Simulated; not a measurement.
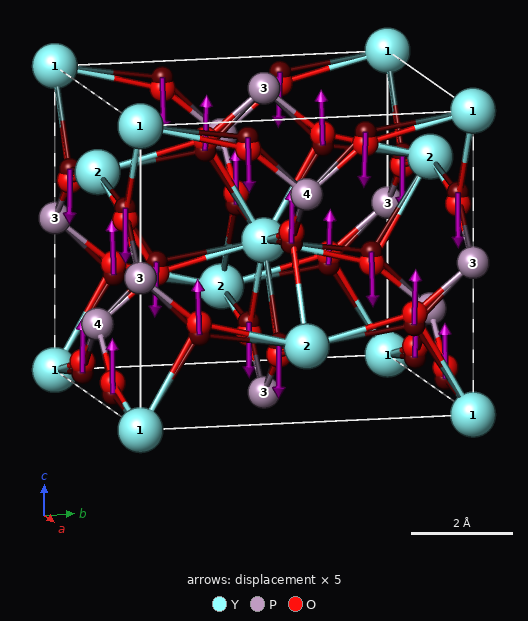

This is a relaxation of a crystal of YPO₄ (set up in I4_1/amd). The starting structure is drawn faded, the final one solid; purple arrows show the displacements, 5 times their true length.

Style: ball-and-stick. Shown: the conventional cell (2 times the calculation's cell), slightly off an axis. Lengths and directions refer to the drawn axes.

All numbers below come from an electronic-structure code, DFT, PBE, plane-wave PAW, default files, scalar-relativistic. Settings: plane-wave cutoff 420 eV; k-point mesh 5 × 5 × 5; occupations fermi dirac; smearing width 0.02 eV; no spin polarisation; atoms relaxed in a fixed cell; force threshold 0.02 eV/Å; at most 60 steps.

Which element moves most?

Oxygen: up to 0.23 Å, against 0.00 Å for yttrium.

What did the optimiser do to the structure, and how much energy did it gain?

The largest moves, 0.23 Å, are those of O atoms. Y and P stay in place. The cell stays as it was. Among the contacts that change: O–Y 2.236 → 2.428 Å, O–P 1.715 → 1.555 Å, O–Y 2.241 → 2.294 Å. Among the angles between lasting bonds that change: O–P–O 90.2° → 101.8°, Y–O–P 143.7° → 155.1°, Y–O–Y 114.4° → 105.6°. The space group stays I4_1/amd (No. 141). The energy falls by 403 meV per atom in 4 accepted moves (5 points after the start). The largest force component goes from 4.8 to 0.0033 eV/Å. 1 step only repeated the SCF at the same geometry.

Timing: the run behind this (12 atoms in its input) took 36 s (wall time) on one thread of Arm Neoverse V2. The command was `dft run input.yaml --threads 1 --pin off --max-ram 2560MiB --backend cpu --events-out ev --progress --plain --runs-dir out`. The host was shared, so the time is rough. The program was a development build.
